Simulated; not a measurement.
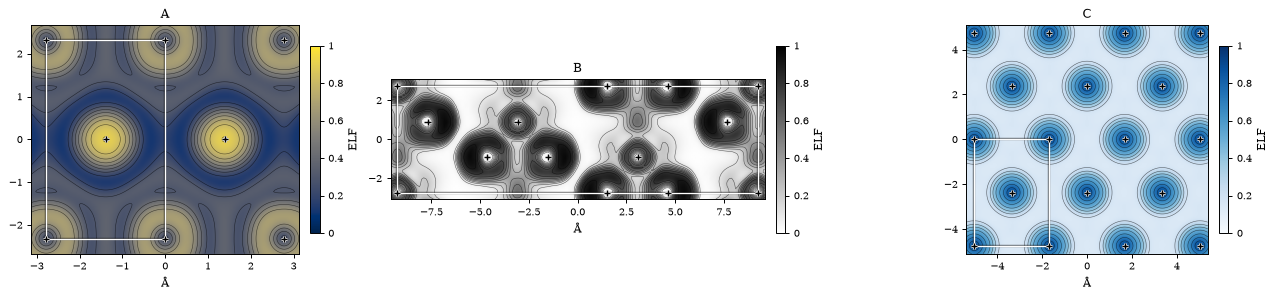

The electron localisation function of 3 systems, each on a plane through atoms (crosses mark nuclei in the plane).

Theory: Kohn-Sham DFT of a periodic cell, HSE06, built-in PAW.

System 1: WS$_{2}$, the (110) plane of the conventional cell. Space group R3m; not relaxed (largest force 0.7 eV/Å).

```
W S
1.0
     3.15800    0.00000    0.00000
    -1.57900    2.73491    0.00000
     0.00000    0.00000   18.49000
W S
3 6
Cartesian
  0.0000 0.0000 0.0000
  1.5790 0.9116 6.1633
  0.0000 1.8233 12.3267
  0.0000 1.8233 4.5794
  0.0000 0.0000 10.7427
  1.5790 0.9116 16.9060
  1.5790 0.9116 1.5463
  0.0000 1.8233 7.7098
  0.0000 0.0000 13.8730
```

System 2: Ag, the (101) plane of the conventional cell. Space group Im-3m; a cell that goes back to a database of computed crystals (as listed there, or changed since), not necessarily the ambient phase; computed pressure about −3 GPa in this cell.

```cif
data_structure
_symmetry_space_group_name_H-M 'P 1'
_symmetry_Int_Tables_number 1
_cell_length_a 3.3549
_cell_length_b 3.3549
_cell_length_c 3.3549
_cell_angle_alpha 90.000
_cell_angle_beta 90.000
_cell_angle_gamma 90.000
_cell_volume 37.76
loop_
_atom_site_label
_atom_site_type_symbol
_atom_site_fract_x
_atom_site_fract_y
_atom_site_fract_z
_atom_site_occupancy
Ag1 Ag 0.00000 0.00000 0.00000 1
Ag2 Ag 0.50000 0.50000 0.50000 1
```

System 3: MnIr, the (011) plane of the conventional cell. Space group P4/mmm; spin-polarised.

```cif
data_structure
_symmetry_space_group_name_H-M 'P 1'
_symmetry_Int_Tables_number 1
_cell_length_a 2.7794
_cell_length_b 2.7794
_cell_length_c 3.7144
_cell_angle_alpha 90.000
_cell_angle_beta 90.000
_cell_angle_gamma 90.000
_cell_volume 28.69
loop_
_atom_site_label
_atom_site_type_symbol
_atom_site_fract_x
_atom_site_fract_y
_atom_site_fract_z
_atom_site_occupancy
Ir1 Ir 0.00000 0.00000 0.00000 1
Mn1 Mn 0.50000 0.50000 0.50000 1
```

Q: Match each panel to its system.

A: Panel A is system 3, MnIr: the plane holds Ir and Mn. Mn–Ir (2.70 Å): the ELF is about 0.35 at the midpoint. Panel B is system 1, WS$_{2}$: the plane holds W and S. W–S (2.39 Å): the ELF peaks at about 0.85 in the valence shell of S, 0.8 Å from its nucleus, and is about 0.50 at the midpoint. Panel C is system 2, Ag: the plane holds Ag. Ag–Ag (2.91 Å): the ELF is about 0.15 at the midpoint; no shared electron pair shows on this line.

Wall times: HSE06 single point (2 runs), 9.1 to 33 s each; HSE06 band structure (3 atoms), 85 s. They ran on one NVIDIA H100 GPU, with 2 threads of AMD EPYC 7R13 (Zen 3). The times give a sense of scale, and aren't a controlled comparison. The hosts were shared with other jobs. The program was a development build.
